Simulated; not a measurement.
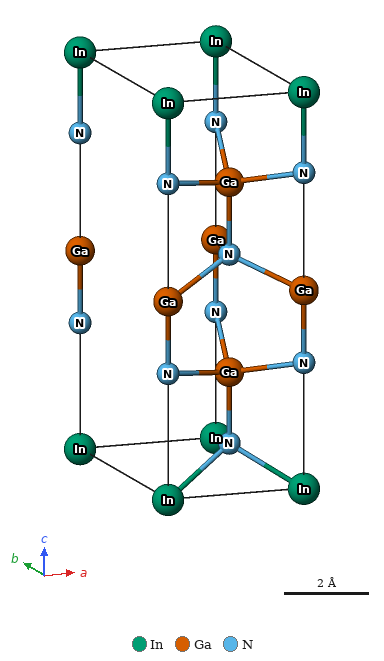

Phonons of a crystal of InGa$_{3}$N$_{4}$, at the zone centre. A ball-and-stick model of the cell of the calculation, seen from a free direction.

Method: DFT PBE, scalar-relativistic, plane waves, PAW. Set-up: plane-wave cutoff 420 eV; k-point mesh 12 × 12 × 4; occupations gaussian; smearing width 0.05 eV; no spin polarisation.

Frequencies are those without the non-analytic (LO–TO) term.

Give the spectrum at this point.

Answer. The calculation's cell holds 8 atoms, so there are 21 optical modes, in 14 levels. The optical modes span 7E + 7A₁. No level is unstable.

```
level  symmetry  frequency (cm⁻¹)                    activity
    1         E                77  infrared- and Raman-active
    2         E                98  infrared- and Raman-active
    3         E               127  infrared- and Raman-active
    4        A₁               192  infrared- and Raman-active
    5        A₁               216  infrared- and Raman-active
    6        A₁               298  infrared- and Raman-active
    7         E               469  infrared- and Raman-active
    8         E               478  infrared- and Raman-active
    9         E               483  infrared- and Raman-active
   10        A₁               492  infrared- and Raman-active
   11         E               529  infrared- and Raman-active
   12        A₁               613  infrared- and Raman-active
   13        A₁               655  infrared- and Raman-active
   14        A₁               682  infrared- and Raman-active
```

The displacement patterns (one member of each degenerate set), 6 of the levels:

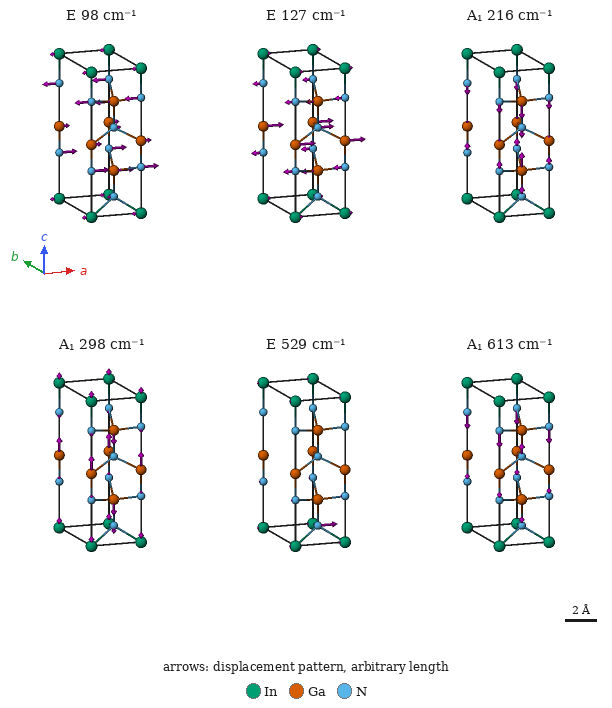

Timing: the PBE phonon run behind this took 8.8 min (wall time) on 2 threads of Intel Xeon Platinum 8488C (Sapphire Rapids), with a peak memory of 0.95 GiB. Launch command: `dft run input.yaml --threads 2 --pin off --max-ram 5120MiB --backend cpu --events-out ev --progress --plain --runs-dir out`. The host was shared, and the program was a development build.
